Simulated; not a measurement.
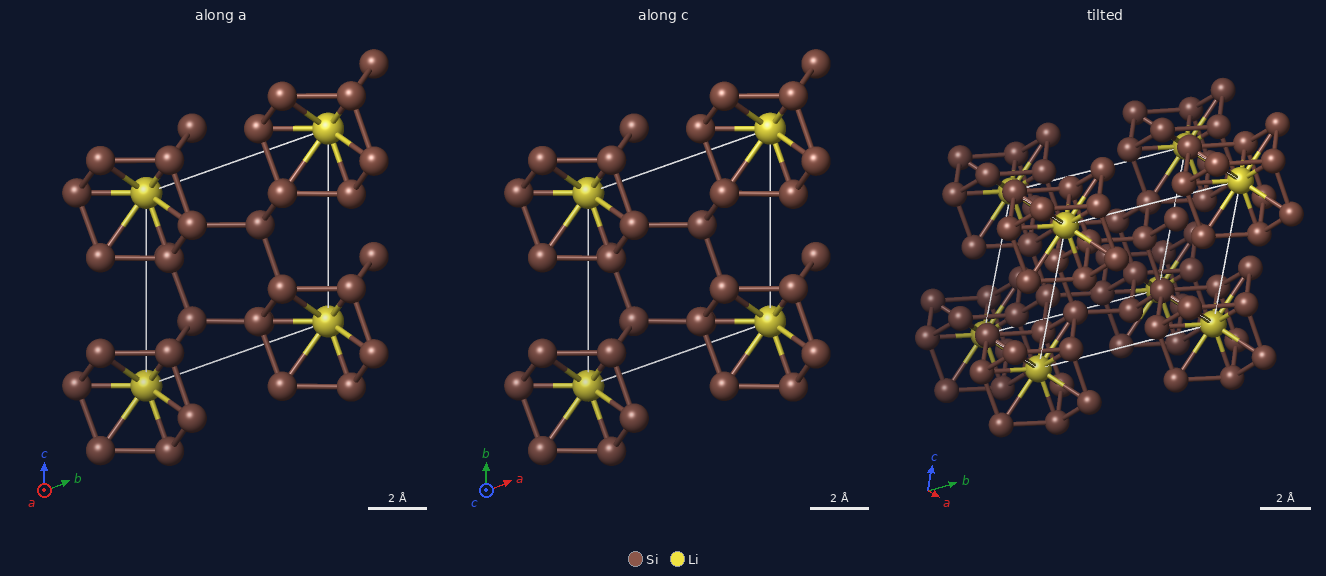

The image is a ball-and-stick drawing of a crystal, viewed along the a axis, along the c axis and slightly off an axis. The frame is the simulation cell; atoms at its boundary are shown with their periodic copies. A few atoms beyond the faces are included.

Characterise what is shown.

- Formula: LiSi$_{16}$.
- Cell content 1 Li, 16 Si; Z = 1.
- The coordination shell of Li holds ten Si at about 2.4 to 2.7 Å.
- The bonds build a three-dimensional framework.

The model was built from a structure listed in the Materials Project, repeated into a supercell with a point defect put in. Later steps of the study changed the cell or its atoms. The atoms were relaxed in a fixed cell with the program, DFT PBEsol, scalar-relativistic, plane waves, PAW.

Time and hardware: the PBEsol relaxation behind this (17 atoms in its input) took 47 s (wall time) on 4 threads of Arm Neoverse N1, with a peak memory of 0.77 GiB. The host was shared, and the program was a development build.
